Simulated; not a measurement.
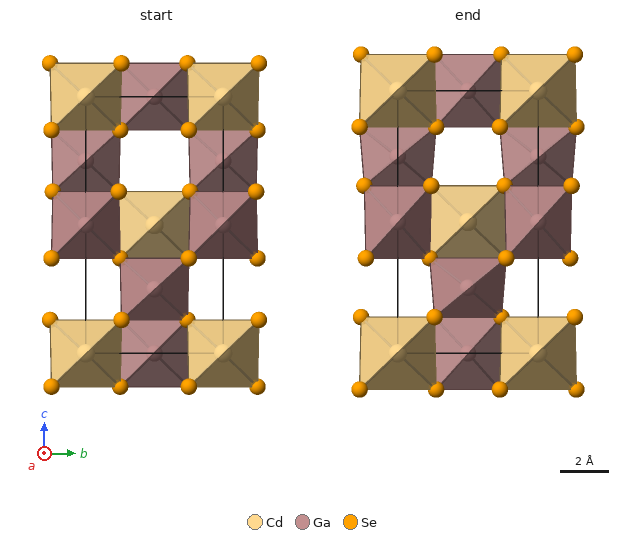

The structure of a crystal of CdGa$_{2}$Se$_{4}$ (built on the measured structure type) before (left) and after (right) a relaxation, at one scale.

Style: polyhedral. Shown: the conventional cell (2 times the calculation's cell), along the a axis. Lengths and directions refer to the drawn axes.

Level of theory: DFT, PBE, plane waves, PAW.

Input file:
```yaml
crystal:
  lattice:
    - [-2.8715, 2.8715, 5.365]
    - [2.8715, -2.8715, 5.365]
    - [2.8715, 2.8715, -5.365]
  atoms:
    - { symbol: Cd, position: [0.0, 0.0, 0.0] }
    - { symbol: Ga, position: [0.75, 0.25, 0.5] }
    - { symbol: Ga, position: [0.5, 0.5, 0.0] }
    - { symbol: Se, position: [0.39, 0.38, 0.51] }
    - { symbol: Se, position: [0.62, 0.13, 0.01] }
    - { symbol: Se, position: [0.87, 0.88, 0.49] }
    - { symbol: Se, position: [0.12, 0.61, 0.99] }
kpoints:
  mp_grid: { grid: [6, 6, 6] }
hamiltonian:
  xc: pbe
scf:
  occupations: { method: fermi_dirac, width: 0.02 }
relax:
  f_tol: 0.005
  cell: {}
```

Run as
```bash
dft run input.yaml --threads 1 --pin off --max-ram 29491MiB --backend cpu --events-out ev --progress --plain --runs-dir out
```

Question: What changed between the two?

Answer: Over 4 accepted moves (5 points after the start) the energy falls by 90.4 meV per atom. The largest force component goes from 1.2 to 0.00046 eV/Å. Pressure: 6.60 GPa at the start and −0.01 GPa at the end. At 1 point the geometry stayed and the basis and grid were re-selected for the new cell (energy shift of 0.3 meV per atom at most each time). The largest moves relative to the cell, 0.16 Å, are those of Se4, Se5, Se6 and Se7. Se5 goes along [0 −3 −1]. Ga and Cd stay in place. Cell: a = b 5.743 → 5.868 Å (+2.2 %), c 10.730 → 10.979 Å (+2.3 %). Volume +6.8 %. Some distances before and after: Cd1–Se4 2.497 → 2.684 Å, Ga2–Se4 2.370 → 2.455 Å, Ga3–Se4 2.430 → 2.455 Å. Among the angles between lasting bonds that change: Se4–Ga3–Se6 109.9° → 103.9°, Se4–Ga2–Se6 114.2° → 119.8°, Cd1–Se6–Ga2 107.6° → 102.7°. The space group stays I-4 (No. 82). The run took 2.9 min on 1 thread of AMD EPYC 7R13 Processor (Zen 3), with other jobs on the host, peak memory 0.8 GiB.
